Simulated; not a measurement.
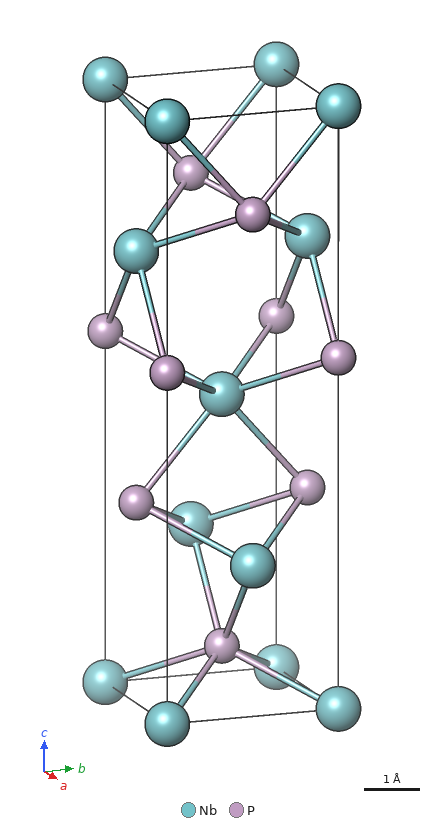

View slightly off an axis, drawn as a ball-and-stick model. The conventional unit cell is drawn as a box. Cell: a = 3.35 Å, b = 3.35 Å, c = 11.43 Å, α = 90.00°, β = 90.00°, γ = 90.00°.

The structure comes from a structure listed in the Materials Project. Earlier steps of the study may have refined or changed the cell and positions. A calculation with the program used it as input.

> What can be read from this drawing?

The formula is NbP. It belongs to space group I4_1md (No. 109) and has a body-centred tetragonal lattice. Content of the cell: 4 Nb, 4 P (Z = 4). About every Nb there are six P in a trigonal prismatic arrangement at about 2.5 Å. About every P there are six Nb in a trigonal prismatic arrangement at about 2.5 Å. Some metal-metal contacts may not be counted. The bonds build a three-dimensional framework.

All computed values are from DFT PBE, scalar-relativistic, plane waves, PAW. Settings: plane-wave cutoff 420 eV, k-points about 0.15 Å⁻¹ apart, Gaussian smearing of 0.1 eV, no spin polarisation.

> Is it conducting or gapped at this level?

No gap: in this calculation bands cross the Fermi level.

> What does a Bader analysis give?

Nb +1.15 e; P -1.15 e.

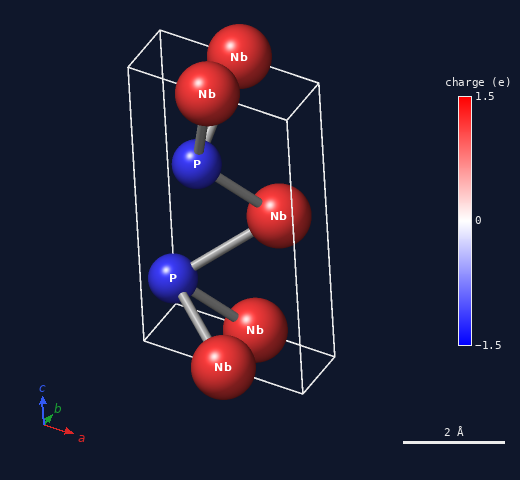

The atoms coloured by those charges. The run's cell of 4 atoms is drawn in a reduced setting, so axes and origin can differ from the first picture.

> Is this the optimised geometry for these settings?

Yes. All forces vanish to within 0.01 eV/Å. The pressure is 0.0 GPa, close to zero.

Run time: a run of the PBE single point behind this (4 atoms in its input) took 6.1 min of wall time on one thread of Intel Xeon Platinum 8259CL (Skylake/Cascade Lake), with a peak memory of 1.6 GiB. The command was `dft run input.yaml --threads 1 --pin off --max-ram 2560MiB --backend cpu --events-out ev --progress --plain --runs-dir out`. The host was shared, and the program was a development build.
